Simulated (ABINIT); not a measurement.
Phonon bands calculation of Pb (part 3 of 3)

Continued. System: Pb (Im-3m, 1 atom in the cell). Method: Kohn-Sham DFT of a periodic cell, PBEsol, JTH PAW PBE v2.0, no spin polarisation (ABINIT 10.8.3); cutoff 598.65 eV, 8×8×8 k-mesh, fermi-dirac of 0.2 eV. The structure derives from a Materials Project entry.

Geometry of the input (Å; fractional positions):
```
-1.9488  1.9488  1.9488
1.9488  -1.9488  1.9488
1.9488  1.9488  -1.9488
Pb 0.0000  0.0000  0.0000
```

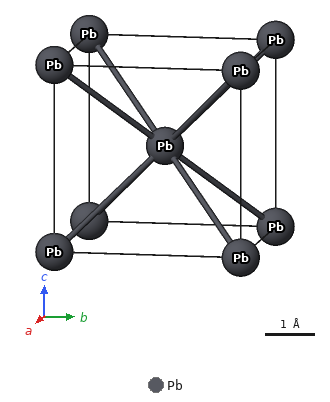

**Figure 1.** The input geometry (ball-and-stick view of the cell 2 times as large as that of the calculation, set on its symmetry axes, seen slightly off an axis). An atom can appear more than once, as a periodic image.

**File anaddb.abi**
```
ddb_filepath "merged_DDB"
output_file "anaddb.abo"
outdata_prefix "ana"
asr 2
chneut 0
dipdip 0
dieflag 0
enunit 0
ifcflag 1
brav 1
ngqpt 2 2 2
nqshft 1
q1shft 0.0 0.0 0.0
nqpath 6
ndivsm 6
qpath
     0.0000000000     0.0000000000     0.0000000000
     0.5000000000    -0.5000000000     0.5000000000
     0.0000000000     0.0000000000     0.5000000000
     0.0000000000     0.0000000000     0.0000000000
     0.2500000000     0.2500000000     0.2500000000
     0.5000000000    -0.5000000000     0.5000000000
prtdos 2
ng2qpt 20 20 20
dosdeltae 2.0e-5
```

Launch command:
```bash
mpirun --bind-to none -np 4 abinit run.abi > log 2>&1
mrgddb < mrgddb.in > mrgddb.log 2>&1
anaddb anaddb.abi > anaddb.log 2>&1
```

**Summary**

- outcome: converged
- space group (tolerance 0.01 Å): Im-3m (229)
- electrons treated: 14
- free energy: −1666.4391 eV
- Fermi energy: 7.341 eV
- gap on the k-point mesh: none (metallic)
- pressure: 0.91 GPa
- largest force (length of the vector): under 0.001 eV/Å
- hardware: 4 threads of AMD EPYC (Zen 3), 32 GiB of memory available, shared host
- wall time: 5.5 min (CPU time 22 min)
- peak memory: 1.3 GiB

Further notes kept with the run: chneut/=0 not allowed with q/=0 => chneut reset to 0 locally; asr/=0 not allowed with q/=0 => asr reset to 0 locally. Points of doubt noted for this run: k mesh coarse for metal response. Spin–orbit coupling is left out, which matters for Pb.
